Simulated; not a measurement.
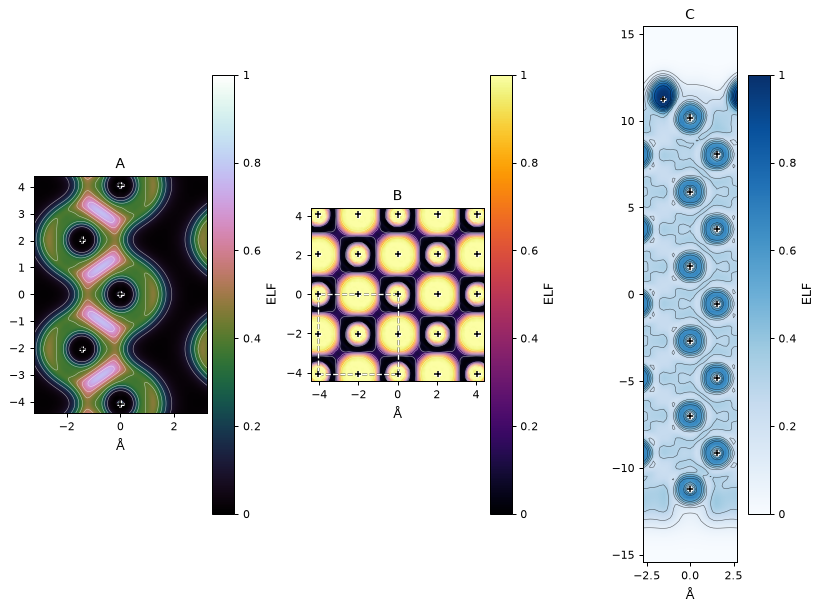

The electron localisation function of 3 systems, each on a plane through atoms (crosses mark nuclei in the plane).

Computed with DFT PBE, scalar-relativistic, plane waves, PAW.

System 1: LiH, the (100) plane of the conventional cell. Space group Fm-3m.

```
CELL_PARAMETERS angstrom
4.07350 0.00000 0.00000
0.00000 4.07350 0.00000
0.00000 0.00000 4.07350
ATOMIC_POSITIONS crystal
Li 0.00000 0.00000 0.00000
Li 0.50000 0.50000 0.00000
Li 0.50000 0.00000 0.50000
Li 0.00000 0.50000 0.50000
H 0.50000 0.00000 0.00000
H 0.00000 0.50000 0.00000
H 0.00000 0.00000 0.50000
H 0.50000 0.50000 0.50000
```

System 2: Ge, the (101) plane of the conventional cell. Space group Fd-3m; a generated structure, not necessarily the stable one.

System 3: HRu₁₁ (slab), the (11̄0) plane of the calculation cell, a cut from vacuum to vacuum. Computed without spin polarisation.

```cif
data_structure
_symmetry_space_group_name_H-M 'P 1'
_symmetry_Int_Tables_number 1
_cell_length_a 2.7060
_cell_length_b 2.7060
_cell_length_c 38.8100
_cell_angle_alpha 90.000
_cell_angle_beta 90.000
_cell_angle_gamma 60.000
_cell_volume 246.11
loop_
_atom_site_label
_atom_site_type_symbol
_atom_site_fract_x
_atom_site_fract_y
_atom_site_fract_z
_atom_site_occupancy
Ru1 Ru 0.00000 0.00000 0.22455 1
Ru2 Ru 0.33333 0.33333 0.27788 1
Ru3 Ru 0.00000 0.00000 0.33332 1
Ru4 Ru 0.33333 0.33333 0.38907 1
Ru5 Ru 0.00000 0.00000 0.44448 1
Ru6 Ru 0.33333 0.33333 0.49984 1
Ru7 Ru 0.00000 0.00000 0.55526 1
Ru8 Ru 0.33333 0.33333 0.61068 1
Ru9 Ru 0.00000 0.00000 0.66644 1
Ru10 Ru 0.33333 0.33333 0.72162 1
Ru11 Ru 0.00000 0.00000 0.77638 1
H1 H 0.66667 0.66667 0.80336 1
```

Which map belongs to which system?

Answer. Panel A is system 2, Ge: the plane holds Ge. Ge–Ge (2.49 Å): the ELF peaks at about 0.80 between the atoms. Panel B is system 1, LiH: the plane holds Li and H. Li–H (2.04 Å): the ELF climbs to about 1 towards the hydrogen: an ionic contact to a hydride ion. Panel C is system 3, HRu₁₁: the plane holds Ru and H. Ru–H (1.88 Å): the ELF climbs to about 1 towards the hydrogen.

Wall-clock times: PBE single point (2 atoms), 1.9 s on 8 threads of Arm Neoverse V2; PBE cell relaxation (2 atoms), 2 s on 4 threads of Intel Xeon 6975P-C (Granite Rapids); PBE relaxation (12 atoms), 54 s on 8 threads of Intel Xeon Platinum 8259CL (Skylake/Cascade Lake). Launch command of the longest: `dft run input.yaml --threads 8 --pin off --max-ram 24576MiB --backend cpu --events-out ev --progress --plain --runs-dir out`. This isn't a like-for-like benchmark. The hosts were shared with other jobs. The program was a development build.
